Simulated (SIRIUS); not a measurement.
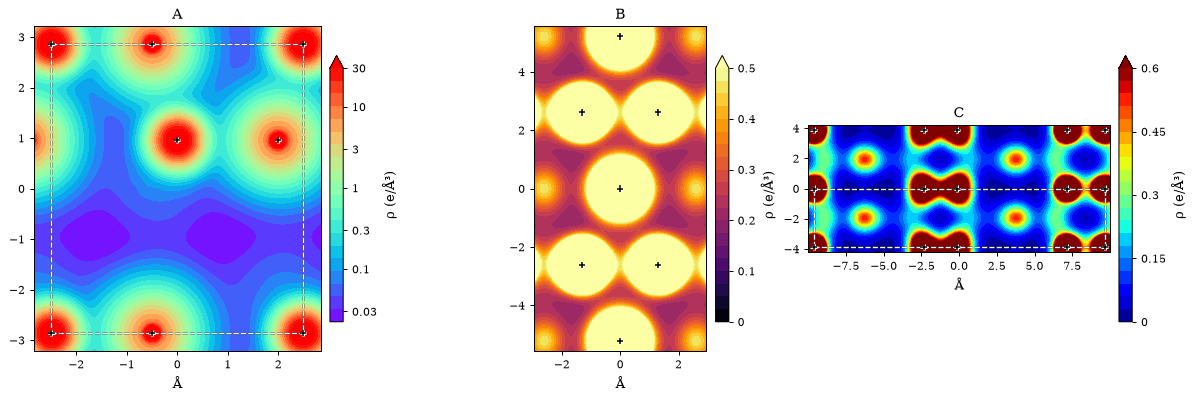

The electron density of 3 systems, each on a plane through atoms (crosses mark nuclei in the plane).

Method: Kohn-Sham DFT of a periodic cell, PBE, all-electron FP-LAPW in SIRIUS 7.12.0.

System 1: GaP, the (11̄0) plane of the conventional cell. Space group R-3m; a structure from a database of computed crystals, not necessarily the ambient phase.

System 2: MgO, the (110) plane of the conventional cell. Space group P6₃mc; a structure from a database of computed crystals, not necessarily the ambient phase.

System 3: Nb3Au, the (010) plane of the conventional cell. Space group Pm-3n.

Which map belongs to which system?

Panel A is system 2, MgO: the plane holds Mg and O. Mg–O (1.97 Å): the density is about 0.44 e/Å³ at the midpoint. Panel B is system 3, Nb3Au: the plane holds Au and Nb. Nb–Nb (2.61 Å): ρ is about 0.46 e/Å³ halfway. Panel C is system 1, GaP: the plane holds Ga and P. P–P (2.21 Å): ρ at the midpoint is about 0.75 e/Å³.

Timing: 3 timed runs behind this (PBE single point; inputs of 4 to 8 atoms) needed 4 to 11 min of wall time each, on 1 to 2 threads of Arm Neoverse V1 or Arm Neoverse V2. The hosts were shared with other jobs, which can slow a run.
